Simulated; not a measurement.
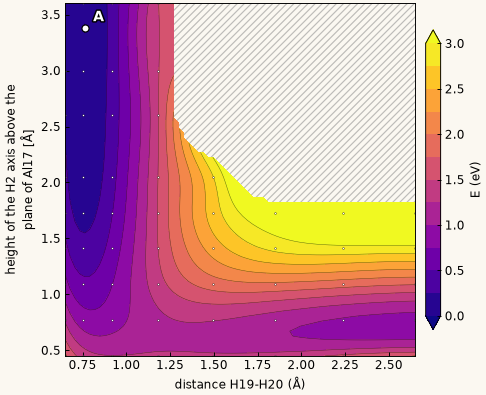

H₂ on an Al(101) slab cut from the P6_3/mmc phase, its upper half relaxed before the scan (18 atoms of substrate and one adsorbate in a 2 × 1 cell). 
- H2 lies flat over one site of a rigid substrate while its bond length and height are varied; it sits over a bridge site, heights counted from the top plane, its axis along the first surface vector.
- The first coordinate is: distance H19-H20; the second: height of the H2 axis above the plane of Al17.
- The scan uses an 8 × 9 grid. At 15 points there is no value (left out: too close to the surface, or the stretched molecule far from it).
- Points are written as (first, second).
- All energies are given in eV relative to the lowest grid point.
- Level of theory: DFT PBE, scalar-relativistic, plane waves, PAW. Settings: cutoff 420 eV, k-mesh 5×3×1, gaussian smearing 0.1 eV, no spin polarisation.

The picture shows filled contours, dots at the grid points, one colour for all values above the top of the scale, hatched blanks where no value was computed, the point A. Between grid points the surface is interpolated.

> Find the lowest path from A to the other arm of the map, and its barrier.

The easiest path runs from the intact molecule far from the surface, about (0.76 Å, 3.38 Å), to the stretched end of the scan, (2.650 Å, 0.77 Å). Its highest point, at about (1.28 Å, 0.63 Å), lies about 1.2 eV above the start and 0.32 eV above the end on the interpolated surface. An end on the edge of the scan is no minimum, so the barrier from there is a lower bound.

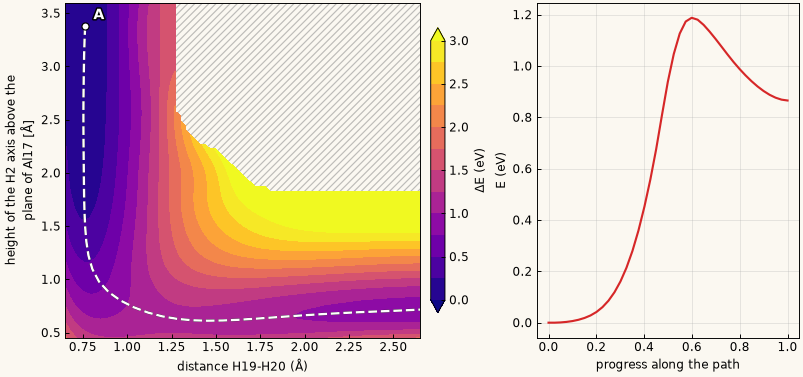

In the figure: filled contours, a line along the lowest path, one colour for all values above the top of the scale, hatched blanks where no value was computed, the energy along the path at the right. Between grid points the surface is interpolated.

PAW datasets: the set soft_1.

Cost: the run behind this (20 atoms in its input) took 30 min of wall time on one thread of Intel Xeon 6975P-C (Granite Rapids). The command was `dft run input.yaml --threads 1 --pin off --max-ram 3072MiB --backend cpu --events-out ev --progress --plain --runs-dir out`. The host was shared, and the program was a development build.
